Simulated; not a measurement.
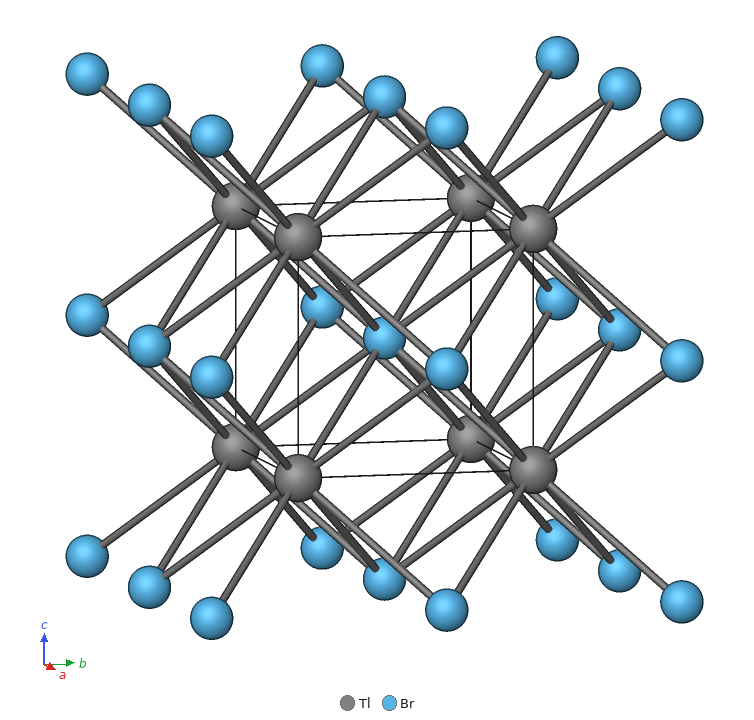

This ball-and-stick model is shown slightly off an axis. The frame is the conventional unit cell; atoms at its boundary are shown with their periodic copies. Every bond is drawn to its end, so some atoms lie outside the box.

TlBr, space group Pm-3m (No. 221), a = 3.95 Å, b = 3.95 Å, c = 3.95 Å, α = 90.00°, β = 90.00°, γ = 90.00°.

The calculation used an electronic-structure code, G0W0 on LDA, plane waves, PAW, with a 420 eV plane-wave basis, k-grid 4×4×4, no spin polarisation.

> Is the electronic structure metallic or gapped?

A semiconductor with a GW gap of 2.72 eV on the k-mesh; by the Kohn–Sham levels that the GW step starts from, with a gap of 1.59 eV, direct.

It goes back to a structure as deposited in the Crystallography Open Database. Earlier steps of the study may have refined or changed the cell and positions. It was the input of a calculation with the program.

Time and hardware: the run behind this (2 atoms in its input) took 26 s of wall time on 2 threads of Arm Neoverse V1, with a peak memory of 0.46 GiB. The host was shared with other jobs. The program was a development build.
